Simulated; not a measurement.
# CaS: GW calculation

System: CaS (Fm-3m, 2 atoms in the cell).
Method: DFT, PBE, plane waves, PAW, no spin polarisation.

The structure derives from an entry of the Crystallography Open Database. The geometry comes from this level: r2SCAN. It belongs to a series of runs on one base structure; here: G0W0 settings. Figures and captions count atoms from 1; the log counts them from 0 in places.

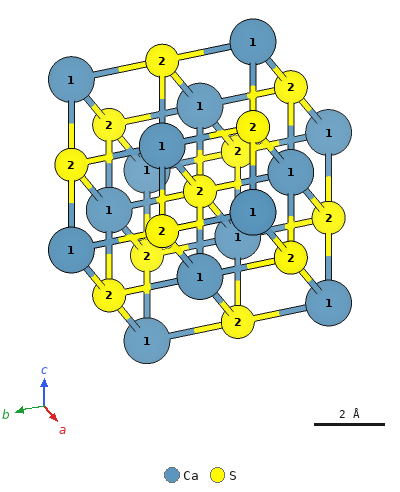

Fig. 1: The structure as given in the input (ball-and-stick view of the cell 4 times as large as that of the calculation, set on its symmetry axes, seen at an oblique angle; atoms are numbered from 1 in the order of the input).

### Input
```yaml
crystal:
  lattice:
    - [0.0, 2.8479357439, 2.8479357439]
    - [2.8479357439, 0.0, 2.8479357439]
    - [2.8479357439, 2.8479357439, 0.0]
  atoms:
    - { symbol: Ca, position: [0.0, 0.0, 0.0] }
    - { symbol: S, position: [0.5, 0.5, 0.5] }
kpoints:
  mp_grid: { grid: [4, 4, 4] }
hamiltonian:
  xc: pbe
scf:
  occupations: { method: fixed }
gw:
  n_empty_bands: 30
  ecut_chi: 40
  qp_bands: [v1, c1]
  qp_kpoints: band_edges
  screening: { model: contour_deformation }
```

Run on 4 threads of an x86-64 CPU, shared host.

Launched with:
```bash
dft run input.yaml --threads 4 --pin off --max-ram 3686MiB --backend cpu --events-out ev --progress --plain --runs-dir out
```

### Output
```
Engine: dft, x86_64-unknown-linux-gnu
Pseudopotentials: kind: paw
Pseudopotential: Ca, paw, valence charge 10, recommended cutoff 420 eV (normal), Ca.paw
Pseudopotential: S, paw, valence charge 6, recommended cutoff 420 eV (normal), S.paw
Functional definition: PBE
  parameter kappa = 0.804
  parameter beta = 0.06672455060314922
  exchange = pbe_x(kappa = kappa, mu = beta*pi^2/3)
  correlation = pbe_c(beta = beta)
Crystal: 2 atoms, lattice volume = 46.198 Å³
Basis set: ecut = 420 eV, 893 PW (Γ)
Bands: 12, of which v1, the nominal top of the filled ones, is band 8 counted from 1 (7 counted from 0)
Symmetry: 48 space group operations
Space group: Fm-3m (ITA 225), of the structure as read, at distance tolerance 3.6e-5 Å
k-points: 8 of 64
Non-local potential: Ca, projectors of the file, l = 0: 3, l = 1: 2, l = 2: 2
Non-local potential: S, projectors of the file, l = 0: 2, l = 1: 2, l = 2: 2
PAW form: soft (Blöchl's): semilocal exchange-correlation on the pseudo side does not see the compensation charge
PAW one-centre angular grid: Ca, 110 points (default); XC on 64 Gauss nodes
PAW one-centre angular grid: S, 110 points (default); XC on 64 Gauss nodes
Initial density: superposition of atomic densities (neutral atoms: chi_scale 0, normalization atom), corrected by the library's trained network
Initial wavefunctions: pseudopotential atomic-orbital guess
Functional: x = pbe(κ = 0.804, μ = 0.2195149727645171), c = pbe(β = 0.06672455060314922)
SCF iter   1: F=—  HF=-2723.250629 eV  |F-HF|=—  |Δ(HF+E_count)|=         —  Δρ=4.87e-4  dr2=1.57e-4  ethr=1.77e-3  ⟨swp⟩=5.0  Hψ=547  notcnv=0  defer=4
preconditioner: auto → none  [insulator: Δε(μ)=2.358 eV  Ē_g=16.324 eV  n_scr=14 (ndim 8)  ℏωp=20.4 eV  f_vac=0.000  ε∞_Penn≈2.6]
SCF iter   2: F=—  HF=-2723.250457 eV  |F-HF|=—  |Δ(HF+E_count)|=   1.72e-4  Δρ=4.54e-4  dr2=1.54e-4  ethr=9.83e-7  ⟨swp⟩=2.2  Hψ=246  notcnv=0  defer=13
SCF iter   3: F=—  HF=-2723.250416 eV  |F-HF|=—  |Δ(HF+E_count)|=   4.16e-5  Δρ=2.02e-4  dr2=2.22e-5  ethr=9.63e-7  ⟨swp⟩=2.1  Hψ=136  notcnv=0  defer=10
SCF iter   4: F=—  HF=-2723.250436 eV  |F-HF|=—  |Δ(HF+E_count)|=   2.00e-5  Δρ=7.69e-5  dr2=4.58e-6  ethr=1.39e-7  ⟨swp⟩=2.0  Hψ=174  notcnv=0  defer=12
SCF iter   5: F=—  HF=-2723.250436 eV  |F-HF|=—  |Δ(HF+E_count)|=   2.68e-9  Δρ=4.13e-5  dr2=1.39e-6  ethr=2.86e-8  ⟨swp⟩=2.2  Hψ=129  notcnv=0  defer=8
SCF iter   6: F=—  HF=-2723.250436 eV  |F-HF|=—  |Δ(HF+E_count)|=   2.40e-7  Δρ=2.18e-5  dr2=3.85e-7  ethr=8.71e-9  ⟨swp⟩=1.9  Hψ=109  notcnv=0  defer=6
SCF iter   7: F=-2723.250435 eV  HF=-2723.250435 eV  |F-HF|=6.20e-8  |Δ(HF+E_count)|=   1.05e-7  Δρ=9.54e-6  dr2=7.34e-8  ethr=6.25e-10  ⟨swp⟩=3.6  Hψ=447  notcnv=0
SCF 1 converged in 7 iterations: F = -2723.250435 eV  dr2 = 7.34e-8
  greatest PAW one-centre occupation: 0.995 electrons in one spin orbital (limit 2), on the Ca atom at site 0 (counted from 0), in its partial waves of l = 0
NSCF: frozen V_eff on 8 k-points
G₀W₀ screening: q 1/8
G₀W₀ screening: q 2/8 (q-point 5)
G₀W₀ screening: q 3/8 (q-point 6)
G₀W₀ screening: q 4/8 (q-point 2)
G₀W₀ screening: q 5/8 (q-point 4)
G₀W₀ screening: q 6/8 (q-point 8)
G₀W₀ screening: q 7/8 (q-point 3)
G₀W₀ screening: q 8/8 (q-point 7)
G₀W₀ self-energy: k 1/3
G₀W₀ self-energy: k 2/3
G₀W₀ self-energy: k 3/3
NSCF: frozen V_eff on 1 k-points
SCF converged after 7 iterations
Free energy (F): -2723.250435 eV
Harris-Foulkes:  -2723.250435 eV  (|F-HF|=6.20e-8)
Internal energy: -2723.250435 eV  (E = F + TS)
E sigma→0 (E₀):  -2723.250435 eV
Fermi energy:    5.973812 eV
--- Per-component energies (eV) ---
  E_band       = -134.661551
  E_kinetic    = 386.617526
  E_local      = -824.025931  (includes V_loc(G=0)·N_el)
  E_nonlocal   = 91.663088
  E_hartree    = 270.707351
  E_xc         = -236.064436
  E_vxc        = -260.876959  (∫ρ·V_xc dr)
  E_paw        = -1458.669276  (= ΣΔE_a)
  E_vpaw       = -69.457489  (= ΣTr[D̂ρ^β])
  E_aug_tail   = -0.000004  (compensation charges beyond the density's cutoff)
  E_ewald      = -953.478753
  E_smearing   = -0.000000  (= −TS)
  E_closure    = -0.000000  (closes the sum)
  Σ components = -2723.250435   (vs F -2723.250435, Δ=0.00e0)
--- Band table (eV; the first three rows and the last of 8) ---
  k-point 0: bands = ["-33.2522", "-14.2308", "-14.2308", "-14.2308", "-5.3436", "5.9738", "5.9738", "5.9738", "10.1215", "10.1283", "10.1283", "10.1283"]
  k-point 1: bands = ["-33.2466", "-14.3148", "-14.2373", "-14.2373", "-4.9648", "4.1529", "5.3081", "5.3081", "10.2502", "10.9325", "10.9325", "12.1336"]
  k-point 2: bands = ["-33.2409", "-14.3959", "-14.2437", "-14.2437", "-4.5377", "2.8854", "4.8214", "4.8214", "11.1813", "12.0247", "12.1556", "12.1556"]
  k-point 7: bands = ["-33.2374", "-14.3156", "-14.3156", "-14.2889", "-4.6057", "4.1934", "4.1934", "4.4277", "10.7894", "10.7894", "11.9544", "12.3814"]
--- G₀W₀: contour deformation, 6 samples at zero and on the imaginary axis and 2 off it, 64 q-points, 30 empty bands' worth ---
  eigenvalues of the whole cell's RPA ε∞ on this k-mesh (on a slab, of 1 + 4πα/V) = 5.1289, 5.1289, 5.1289; static W/v taken at q = 0 is 0.194972
  bands read: the sum over 38 bands ends inside a degenerate multiplet in 5 slots, whose members it reads at an even weight; the widest, k=0: bands 37 to 39 (counted from 1) at 2/3 each
  gw.qp_kpoints: band_edges: 3 of 8 stored k-points solved, in 1 pass; an edge of the gap read off the rows below is read off those points alone
    valence top: of the k-points left out ik 1 came nearest to being solved in a further pass, in band 8 (counted from 1, as in the quasiparticle table): it holds the edge there only if its correction is more favourable than any solved in that band by at least 0.666 eV; those differ by 0.164 eV
    conduction bottom: of the k-points left out ik 4 came nearest to being solved in a further pass, in band 9 (counted from 1, as in the quasiparticle table): it holds the edge there only if its correction is more favourable than any solved in that band by at least 0.982 eV; those differ by 0.654 eV
    ik  band        ε_KS         Σx   Σc(E_QP)       V_xc       Z   E_QP_lin       E_QP  E_QP is
     0     8      5.9738   -18.1527     2.6283   -15.1642  0.7756     5.6118     5.6136  root
     0     9     10.1215    -6.6069    -3.8424   -11.0599  0.8064    10.7369    10.7320  root
     3     8      5.4418   -17.7406     2.6949   -14.5961  0.7720     4.9893     4.9923  root
     3     9      9.0768    -5.8743    -4.0305   -11.1696  0.8000    10.3660    10.3415  root
     6     8      5.1672   -17.8464     2.8372   -14.4853  0.7690     4.6389     4.6432  root
     6     9      8.3290    -5.6464    -3.7690   -10.4975  0.8050     9.4268     9.4110  root
```

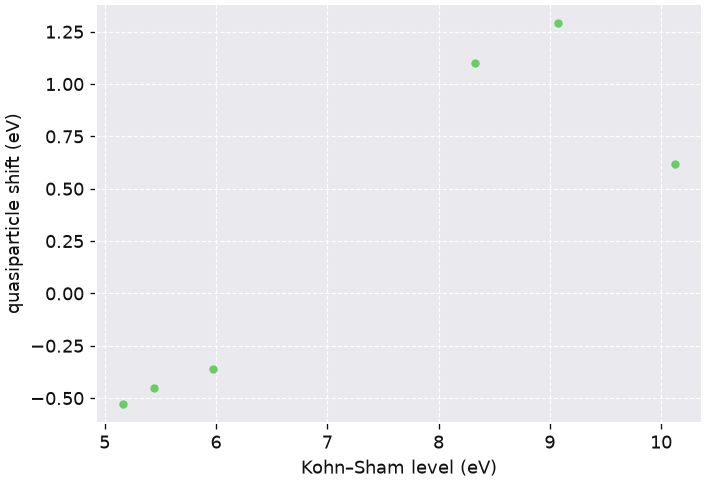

Fig. 2: Quasiparticle corrections (linearised) against the Kohn–Sham levels, for the bands and k-points computed. On this mesh the gap goes from 2.36 to 3.80 eV.

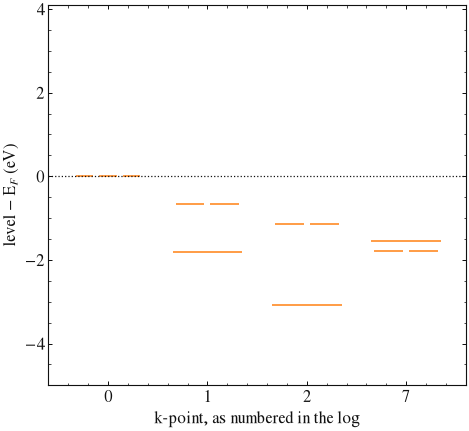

Fig. 3: Kohn–Sham levels near the Fermi level (dotted) at the few k-points that the log prints; levels within 0.02 eV of each other stand side by side. Among these points the highest filled and lowest empty levels are 4.15 eV apart; the gap on the full mesh, 2.36 eV, has an edge at a point that isn't printed.

### Results in brief

| quantity | value |
| --- | --- |
| outcome | converged |
| space group (tolerance 0.01 Å) | Fm-3m (225) |
| electrons treated | 16 |
| free energy | −2723.2504 eV |
| Fermi energy | 5.974 eV |
| gap on the k-point mesh | 2.36 eV |
| quasiparticle gap on the mesh | 3.80 eV |
| wall time | 2.6 s (CPU time 6.6 s) |
| peak memory | 0.3 GiB |

### Remarks

Settings noted for this run: G0W0 settings. The GW levels are not extrapolated in basis or mesh.
